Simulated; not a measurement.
Given this structure:

```cif
data_structure
_symmetry_space_group_name_H-M 'P 63/m m c'
_symmetry_Int_Tables_number 194
_cell_length_a 2.5122
_cell_length_b 2.5122
_cell_length_c 8.3432
_cell_angle_alpha 90.000
_cell_angle_beta 90.000
_cell_angle_gamma 120.000
_cell_volume 45.60
loop_
_atom_site_label
_atom_site_type_symbol
_atom_site_symmetry_multiplicity
_atom_site_Wyckoff_symbol
_atom_site_fract_x
_atom_site_fract_y
_atom_site_fract_z
_atom_site_occupancy
B1 B 2 c 0.33333 0.66667 0.25000 1
N1 N 2 d 0.33333 0.66667 0.75000 1
```

**Work out the structure from the coordinates.**

The material is BN. Space group: P6_3/mmc (No. 194). Lattice: primitive hexagonal. One cell contains 2 B, 2 N, 4 atoms in all. The polyhedra are BN3 triangles; they share corners. B is linked to three N in a trigonal planar arrangement at 1.45 Å. N is linked to three B in a trigonal planar arrangement at 1.45 Å. The contacts within bonding distance build BN layers parallel to (001).

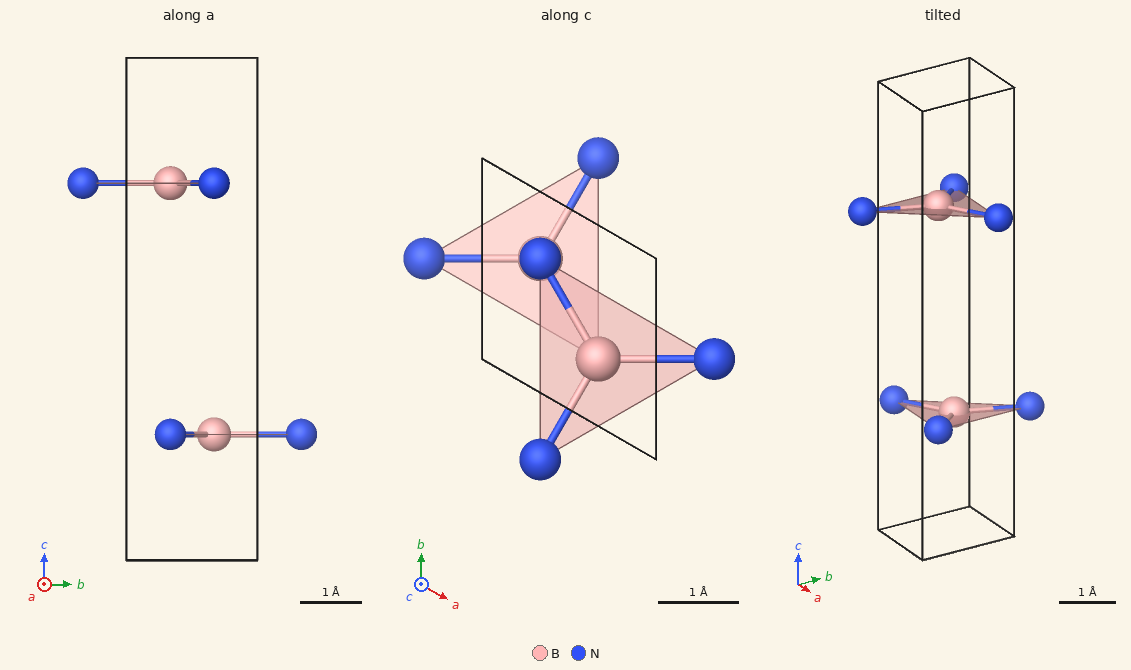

Figure: polyhedral view along the a axis, along the c axis and slightly off an axis. The edges of the conventional unit cell are marked. Some neighbours outside the box are added.

The initial geometry was a structure listed in the Materials Project. It is drawn as it came out of a relaxation with the program, DFT PBE, scalar-relativistic, plane waves, PAW.

Time and hardware: a run of the PBE cell relaxation behind this (4 atoms in its input) took 11 s on 4 threads of Arm Neoverse V1, with a peak memory of 0.34 GiB. Launch command: `dft run input.yaml --threads 4 --pin off --max-ram 8192MiB --backend cpu --events-out ev --progress --plain --runs-dir out`. The host was shared with other jobs. The program was a development build.
